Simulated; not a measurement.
Li8MgNb7HO24 (cell with a defect)

```cif
data_structure
_symmetry_space_group_name_H-M 'P 1'
_symmetry_Int_Tables_number 1
_cell_length_a 7.5981
_cell_length_b 7.5981
_cell_length_c 7.5981
_cell_angle_alpha 86.157
_cell_angle_beta 86.157
_cell_angle_gamma 86.157
_cell_volume 435.81
loop_
_atom_site_label
_atom_site_type_symbol
_atom_site_fract_x
_atom_site_fract_y
_atom_site_fract_z
_atom_site_occupancy
Li1 Li 0.28960 0.28811 0.27884 1
Li2 Li 0.78144 0.78925 0.26577 1
Li3 Li 0.77786 0.27360 0.76382 1
Li4 Li 0.27942 0.78633 0.78314 1
Li5 Li 0.78211 0.78886 0.78393 1
Li6 Li 0.27232 0.27238 0.78228 1
Li7 Li 0.27180 0.78092 0.27231 1
Li8 Li 0.75451 0.27643 0.28376 1
Mg1 Mg 0.98660 0.98187 0.98000 1
Nb1 Nb 0.49933 0.49951 0.99620 1
Nb2 Nb 0.49552 0.00215 0.49698 1
Nb3 Nb 0.99740 0.49877 0.49408 1
Nb4 Nb 0.49733 0.50490 0.49687 1
Nb5 Nb 0.00429 0.99654 0.49182 1
Nb6 Nb 0.00086 0.50495 0.99066 1
Nb7 Nb 0.49325 0.00532 0.99689 1
O1 O 0.53332 0.41447 0.23223 1
O2 O 0.03169 0.90724 0.24478 1
O3 O 0.03264 0.40591 0.72935 1
O4 O 0.53778 0.91532 0.73060 1
O5 O 0.23464 0.53829 0.41565 1
O6 O 0.73106 0.03948 0.41535 1
O7 O 0.73714 0.53395 0.91549 1
O8 O 0.24771 0.03390 0.91209 1
O9 O 0.41500 0.23563 0.54002 1
O10 O 0.91700 0.73027 0.54218 1
O11 O 0.92368 0.23333 0.06945 1
O12 O 0.41552 0.73105 0.04036 1
O13 O 0.73413 0.41396 0.52733 1
O14 O 0.23767 0.91282 0.53959 1
O15 O 0.23617 0.41377 0.03115 1
O16 O 0.72469 0.90462 0.02984 1
O17 O 0.41891 0.54384 0.73137 1
O18 O 0.90866 0.04215 0.72095 1
O19 O 0.92398 0.55106 0.22905 1
O20 O 0.41505 0.04476 0.23426 1
O21 O 0.54091 0.73511 0.41048 1
O22 O 0.04558 0.23258 0.40025 1
O23 O 0.04363 0.72821 0.90021 1
O24 O 0.54688 0.23684 0.91135 1
H1 H 0.00029 0.21106 0.16975 1
```

All numbers below come from an electronic-structure code, DFT PBE, scalar-relativistic, plane waves, PAW.

Core electrons are frozen (PAW), and the valence fields are smoothed inside the atomic spheres.

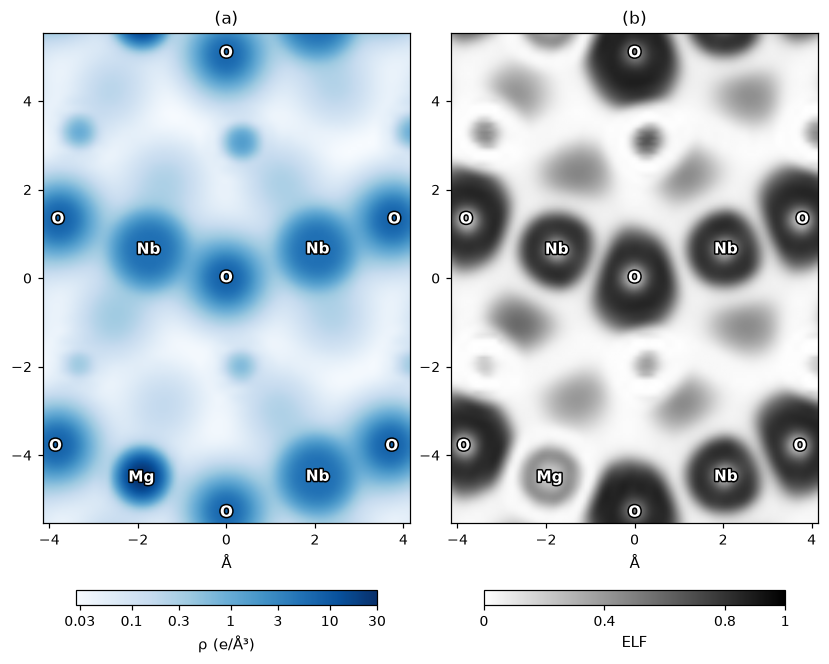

Figure 1. (a) valence electron density; (b) ELF on the (101) plane of the calculation cell.

Question: What do the fields say about this system?

Answer:
- The section cuts through Mg, Nb and O sites.
- Atoms just off the plane (Li, 0.5 Å away) can leave unmarked features too.
- Nb–O (1.83 Å): the density is about 1.3 e/Å³ at the midpoint; the ELF peaks at about 0.80 in the valence shell of O, 0.5 Å from its nucleus, and drops to about 0.30 between the two atoms.
- Mg–O (2.07 Å): ρ at the midpoint is about 0.34 e/Å³; the ELF peaks at about 0.85 in the valence shell of O, 0.7 Å from its nucleus, and is about 0.30 at the midpoint.
- Nb–O (1.87 Å): ρ is about 1.2 e/Å³ halfway; the ELF peaks at about 0.80 in the valence shell of O, 0.5 Å from its nucleus, and drops to about 0.30 between the two atoms: no shared electron pair shows on this line.
- Between the atoms the lowest density in this plane is 0.03 e/Å³.
- The features right at Nb lie inside the PAW spheres, where the map follows smoothed inner orbitals and isn't to be read closely.

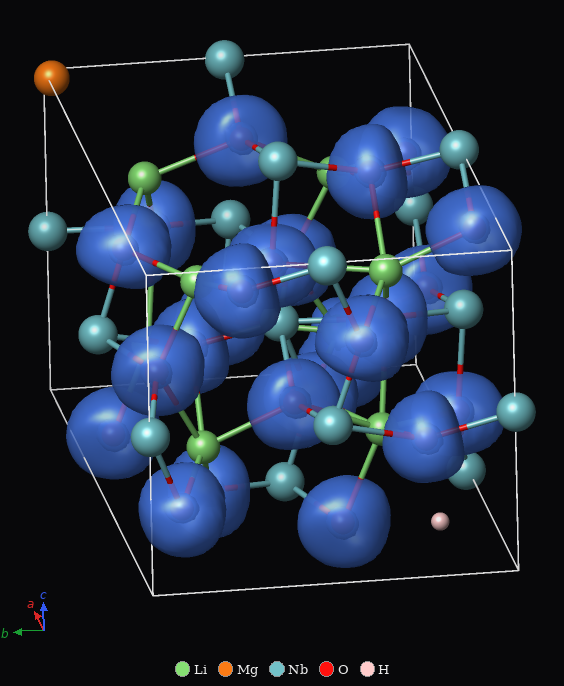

Figure 2. Isosurface of the electron localisation function at 0.65 (blue), seen at an oblique angle. Core shells and regions of very low density are left out. Sticks mark near contacts.

Question: Where are the electrons localised?

Answer: At this value the surface marks out 23 regions wrapped around O (the valence shell of each) and one joined region spread over several atoms (H, O), in which their bonds and any lone pairs are merged, counted in one cell of 41 atoms. Any copies at cell faces, edges or corners count once. Profiles from the grid: O–H (0.99 Å): the ELF climbs to about 0.95 towards the hydrogen, as it does in any bond to H: a covalent bond by its length.

Question: Does the calculation make it a metal, or give it a gap?

Answer: It has no gap at the Fermi level in this calculation.

A run of the PBE relaxation behind this (41 atoms in its input) took 3.4 min of wall time on 8 threads of Arm Neoverse V1, with a peak memory of 2.8 GiB. Launch command: `dft run input.yaml --threads 8 --pin off --max-ram 22528MiB --backend cpu --events-out ev --progress --plain --runs-dir out`. The host was shared with other jobs. The program was a development build.
